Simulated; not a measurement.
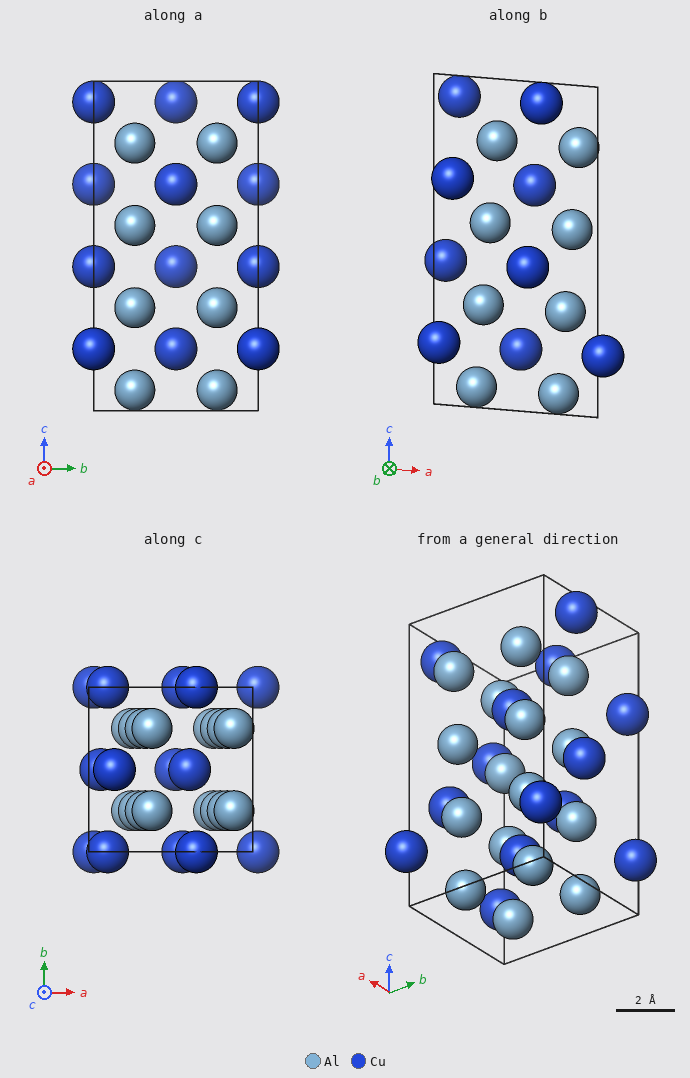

We look at a spheres-only model of the crystal along the a axis, along the b axis, along the c axis and from a general direction. The edges of the conventional unit cell are marked.

What composition does the cell have?

Al2Cu. The cell holds 16 Al, 8 Cu, counting shared atoms by their share.

What are the crystal system and the lattice centring?

Base-centred monoclinic.

The cell started as a structure listed in the Materials Project. The cell was then strained or its atoms displaced on purpose. It was the input of a calculation with the program.

At this level of theory the cell isn't at rest (force components up to 4.2 eV/Å), so its distances can differ from those at equilibrium, the more so the softer the solid.

Cost: the PBEsol single point behind this (12 atoms in its input) took 89 s of wall time on 2 threads of Intel Xeon Platinum 8488C (Sapphire Rapids), with a peak memory of 1.4 GiB. The host was shared, and the program was a development build.
